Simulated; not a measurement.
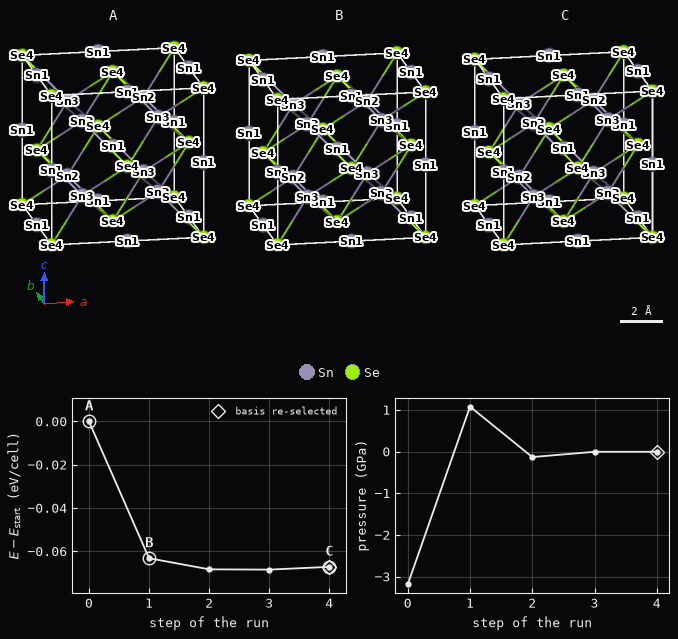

Frames of a relaxation of solid Sn$_{3}$Se (set up in Fm-3m), marked on the history of the run. Style: ball-and-stick. Shown: the conventional cell (4 times the calculation's cell), slightly off an axis. Lengths and directions refer to the drawn axes.

The run lets cell and atoms move.

These are results of Kohn-Sham DFT of a periodic cell, PBEsol, built-in PAW, not measurements.

The input:
```yaml
crystal:
  lattice:
    - [0.0, 3.733138, 3.733138]
    - [3.733138, 0.0, 3.733138]
    - [3.733138, 3.733138, 0.0]
  atoms:
    - { symbol: Sn, position: [0.5, 0.5, 0.5] }
    - { symbol: Sn, position: [0.75, 0.75, 0.75] }
    - { symbol: Sn, position: [0.25, 0.25, 0.25] }
    - { symbol: Se, position: [0.0, 0.0, 0.0] }
hamiltonian:
  xc: pbesol
  pseudopotentials: { kind: paw }
kpoints:
  mp_grid: { grid: [6, 6, 6] }
scf:
  occupations: { method: fermi_dirac, width: 0.05 }
output:
  forces: true
  stress: true
  eigenvalues: true
  write_density: true
  write_potential: true
  elf: true
  volumetric_format: npy
relax:
  f_tol: 0.01
  max_steps: 40
  cell: { stress_tol: 0.05 }
```

Launched with:
```bash
dft run input.yaml --threads 2 --pin off --max-ram 5632MiB --backend cpu --events-out ev --progress --plain --runs-dir out
```

### What happens along the run?

No atom moves by more than 0.005 Å relative to the cell. The volume changes by −6.1 %, with a = b = c 7.466 → 7.311 Å (−2.1 %). Some distances before and after: Sn2–Se4 3.233 → 3.166 Å. The space group stays Fm-3m (No. 225). The energy falls by 67.2 meV per cell of the calculation in 3 accepted moves (4 points after the start). All forces vanish by symmetry, so only the cell relaxes. The pressure goes from −3.19 to 0.00 GPa. The SCF was repeated once at an unchanged geometry on a basis and grid sized afresh for the cell, which shifted the energy by 1.3 meV per cell of the calculation at most. The run took 9.8 s on 2 threads of Arm Neoverse V2, with other jobs on the host, peak memory 0.41 GiB. Energy changes below include the shifts from bases selected anew. From step 0 to 1: volume −7.7 %, energy −63.2 meV per cell of the calculation. From step 1 to 4: volume +1.8 %, energy −4.0 meV per cell of the calculation.

| step | E − E(0), meV/atom | pressure, GPa | volume, Å³/atom | note |
| --- | --- | --- | --- | --- |
| 0 | 0.00 | -3.19 | 26.013 |  |
| 1 | -15.80 | 1.08 | 24.003 |  |
| 2 | -17.08 | -0.13 | 24.481 |  |
| 3 | -17.12 | 0.00 | 24.428 |  |
| 4 | -16.80 | 0.00 | 24.428 | same geometry, new basis |
